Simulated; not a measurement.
Given this structure:

```xyz
8
Lattice="6.4254 0.0000 0.0000 0.0000 6.4254 0.0000 0.0000 0.0000 6.4254" Properties=species:S:1:pos:R:3 pbc="T T T"
Hg    0.0000    0.0000    0.0000
Te    1.6064    1.6064    1.6064
Hg    0.0000    3.2127    3.2127
Te    1.6064    4.8191    4.8191
Hg    3.2127    0.0000    3.2127
Te    4.8191    1.6064    4.8191
Hg    3.2127    3.2127    0.0000
Te    4.8191    4.8191    1.6064
```

### Interpret the file: composition, symmetry and coordination.

This is HgTe. The structure has F-43m (No. 216) symmetry and a face-centred cubic lattice. It belongs to the family called zinc blende (sphalerite type). The cell comprises 4 formula units: 4 Hg, 4 Te. Hg is surrounded by four Te in a tetrahedral arrangement at 2.78 Å. Each Te atom is coordinated by four Hg in a tetrahedral arrangement at 2.78 Å. The bonds build a three-dimensional framework.

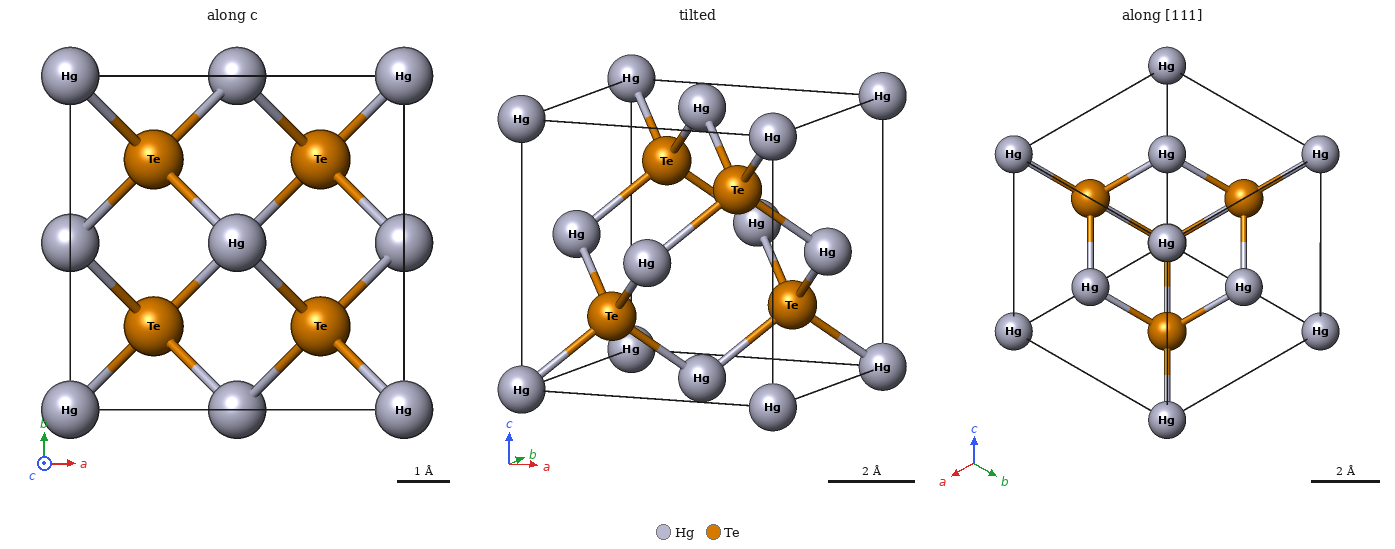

This ball-and-stick model is shown along the c axis, slightly off an axis and along [111]. The wireframe shows the conventional unit cell.

The model was built from a structure as deposited in the Crystallography Open Database. The cell was then strained or its atoms displaced on purpose. An electronic-structure calculation with the program was run on it.

Run time: the run behind this (2 atoms in its input) took 7.9 s of wall time on one thread of Arm Neoverse V1, with a peak memory of 0.49 GiB. Command: `dft run input.yaml --threads 1 --pin off --max-ram 3072MiB --backend cpu --events-out ev --progress --plain --runs-dir out`. The host was shared with other jobs. The program was a development build.
